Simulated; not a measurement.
## CaZn: an electron-density study

Space group Pm-3m. The cell comes from a database of computed structures, not from a measurement.

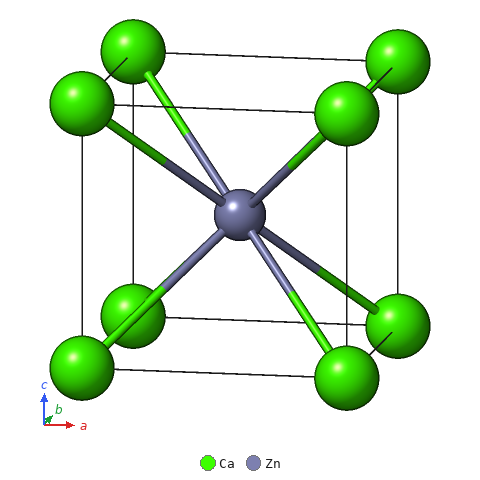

The conventional cell.

Input file:

```
crystal:
  lattice:
    - [3.64868372, 0.0, 0.0]
    - [0.0, 3.64868372, 0.0]
    - [0.0, 0.0, 3.64868372]
  atoms:
    - { symbol: Ca, position: [0.0, 0.0, 0.0] }
    - { symbol: Zn, position: [0.5, 0.5, 0.5] }
basis:
  ecutwfc: 500
  fft_grid_basis: typed
kpoints:
  mp_grid: { grid: [10, 10, 10] }
hamiltonian:
  xc: r2scan
  pseudopotentials: { kind: paw }
scf:
  occupations: { method: gaussian, width: 0.05 }
output:
  forces: true
  stress: true
  eigenvalues: true
  bader: true
  write_density: true
  volumetric_format: npy
  elf: true
```

Command:

```sh
dft run input.yaml --threads 1 --pin off --max-ram 2560MiB --backend cpu --events-out ev --progress --plain --runs-dir out
```

The picture shows the conventional cell (a = 3.65 Å, b = 3.65 Å, c = 3.65 Å, α = 90.00°, β = 90.00°, γ = 90.00°).

Computed with an electronic-structure code, DFT r2SCAN, scalar-relativistic, plane waves, PAW.

Core electrons are frozen (PAW), so the maps are meaningful between the atoms, not at the nuclei.

## 1. Bonding charge

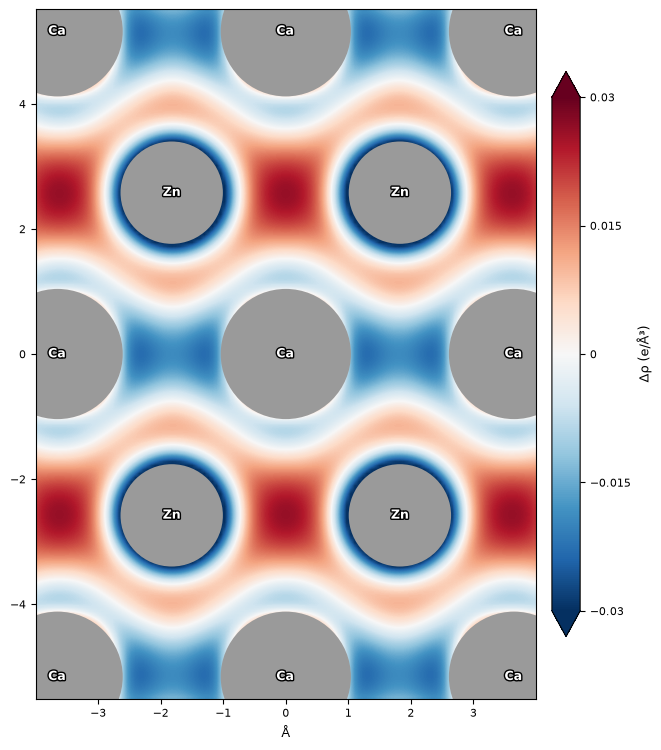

*Bonding charge density, ρ(crystal) − Σ ρ(neutral atoms): a map on the (101̄) plane of the conventional cell, with grey discs over the atomic cores. Cores are masked to 1.0 Å (Ca) and 0.8 Å (Zn).*

**Describe the bonding charge.**

Ca–Zn (3.16 Å): Δρ is about zero at the midpoint. Over the whole cell, outside the masked cores, the largest gain, 0.03 e/Å³, lies 1.8 Å from a zinc nucleus, and the largest loss lies at the edge of the masked core of Zn. The rearranged charge, half the integral of |Δρ|, is about 0.14 e an atom.

## 2. Taking out a sublattice

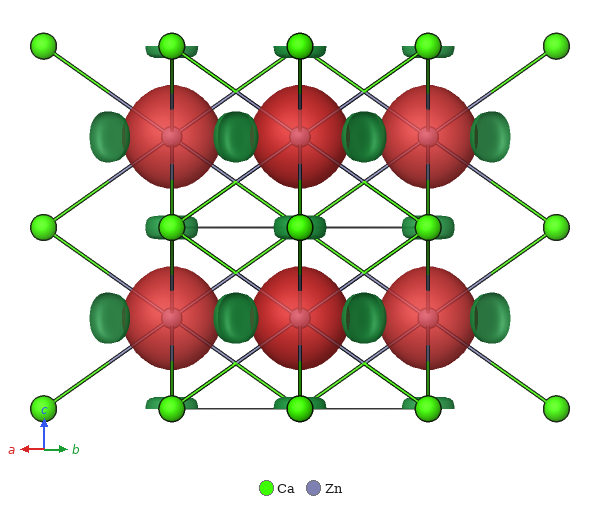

Density of the crystal less the densities of its Ca sublattice and of the rest (Zn), each computed alone with the atoms in place (the rest without spin, the Ca sublattice without): green surfaces at +0.01 and red ones at −0.01 e/Å³, in the conventional cell, repeated, seen along [110] (the regions close to the nuclei are left out). Cores are masked to 1.0 Å (Ca) and 0.8 Å (Zn).

**What does the difference density show?**

Over the whole cell, outside the masked cores, the largest gain, 0.011 e/Å³, lies 1.8 Å from a zinc nucleus, and the largest loss lies at the edge of the masked core of Zn.
About 0.2 e is rearranged for each Ca atom.
By Bader's partition Ca carries +1.29 e, so it gives electrons to the rest. Among metals such charges hang on how the charge between the atoms is shared out.

**What is E(crystal) − E(Ca sublattice) − E(rest) for each Ca atom?**

E(crystal) − E(Ca sublattice) − E(rest) is −2.2 eV for each Ca atom (negative: bound). The references are the frozen sublattices, not the elements, so this isn't a formation energy. A moment in a sublattice run without spin would make it less negative.

## 3. Change of volume

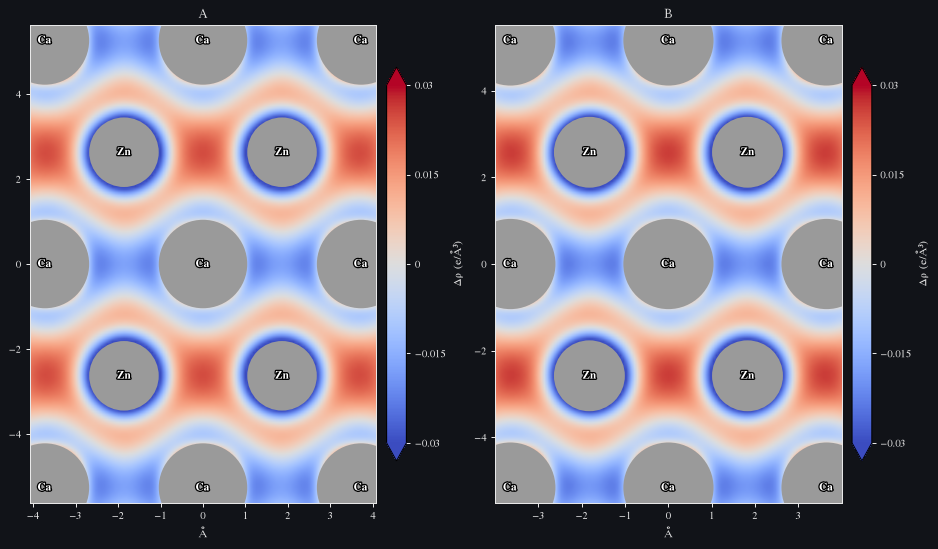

CaZn: deformation density on the (011̄) plane of the conventional cell at two volumes, with the same fractional coordinates and one colour scale. Grey discs cover the cores. Panel A has 106 % of the volume of panel B.

**What changes between the database cell and the scaled one?**

From B to A, Ca–Zn goes from 3.16 to 3.22 Å, and Δρ at its midpoint stays at about zero.
- The pressure is 0.2 GPa in B and −1.8 GPa in A.
- The rearranged charge is 0.14 e an atom in B and 0.15 e in A.

## 4. Moving an atom

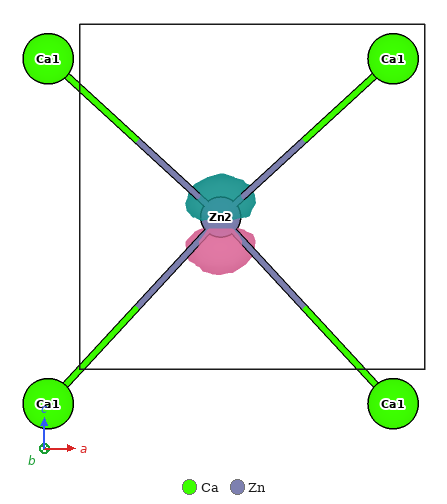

CaZn: one atom of the 2-atom cell (and its periodic copies) was moved a little. Density after less density before, teal at +4 and pink at −4 e/Å³, seen along the b axis; cell a = 3.65 Å, b = 3.65 Å, c = 3.65 Å, α = 90.00°, β = 90.00°, γ = 90.00°. The lobes lie largely inside the PAW sphere, where the density is a smoothed one.

**Which atom moved, and which way?**

Zn2 moved towards the teal lobe, upwards in the picture. In the run the shift was 0.15 Å along [0 0 1] in the axes of the cell drawn.

**What restoring force does the calculation give for this move?**

The force on it changes by 0.38 eV/Å along the move, against it: a stiffness of about 2.5 eV/Å² for this sublattice shift.

## 5. Putting it together

The two pressures give a mean stiffness −ΔP/Δln V of about 34 GPa over this range, with the atoms held at their fractional positions.

Run times: 5 timed runs behind this took 10 to 52 s of wall time each (median 24 s), on one thread of Arm Neoverse N1. The hosts were shared, and the program was a development build.
